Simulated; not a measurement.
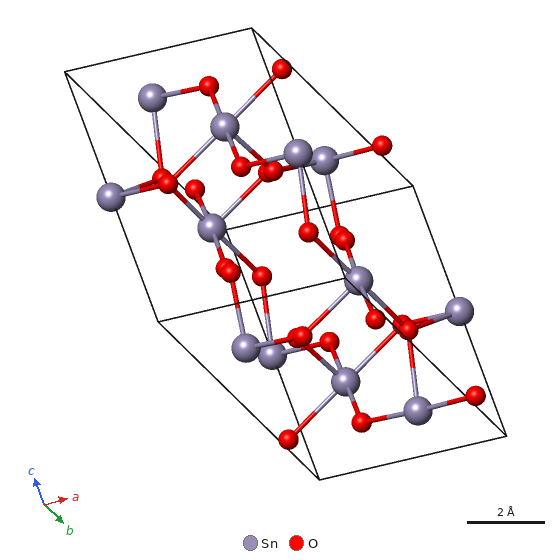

Shown here is a ball-and-stick view of the crystal, taken from a general direction. Atoms at the boundary of the supercell (the box) are drawn once for each face, edge or corner they touch. The host is SnO2, in a cell of 24 sites, and the cell carries a charge of -2.

**Describe the defect.**

A tin vacancy. Around the empty site lie six O at about 2.2 Å.

The numbers come from an electronic-structure code, DFT PBE, scalar-relativistic, plane waves, PAW, using a kinetic-energy cutoff of 420 eV, a 3×3×3 grid in reciprocal space, Gaussian smearing of 0.01 eV, collinear spins.

**Does the cell have a net magnetic moment?**

Yes, a net moment of 2.0 μB per cell in this solution.

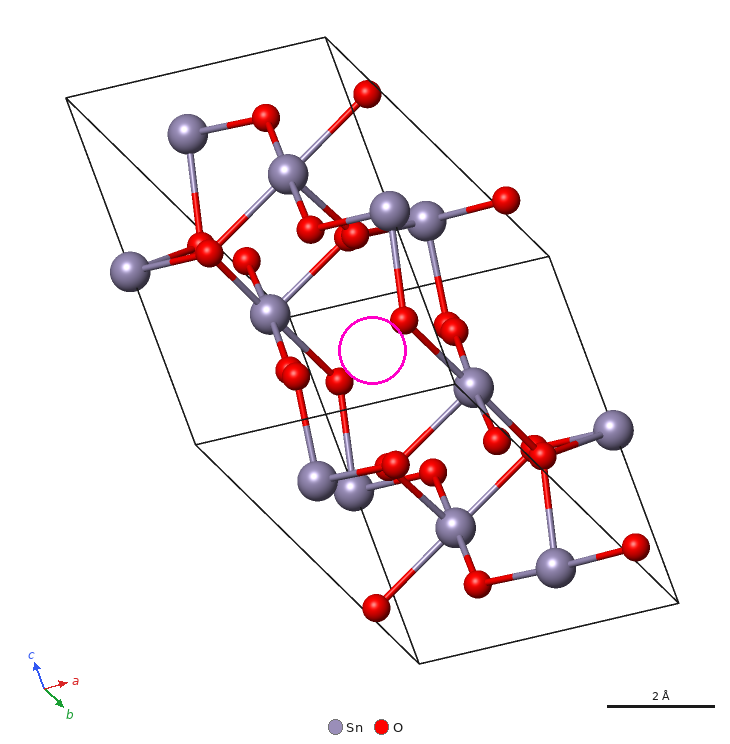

The same cell with a ring at the defect's site.

The atoms were relaxed in the host's cell with the program, DFT PBE, scalar-relativistic, plane waves, PAW.

The PBE relaxation behind this (23 atoms in its input) needed 4.3 min (wall time) on 4 threads of Arm Neoverse V1, with a peak memory of 1.3 GiB. The machine was shared with other jobs. The program was a development build.
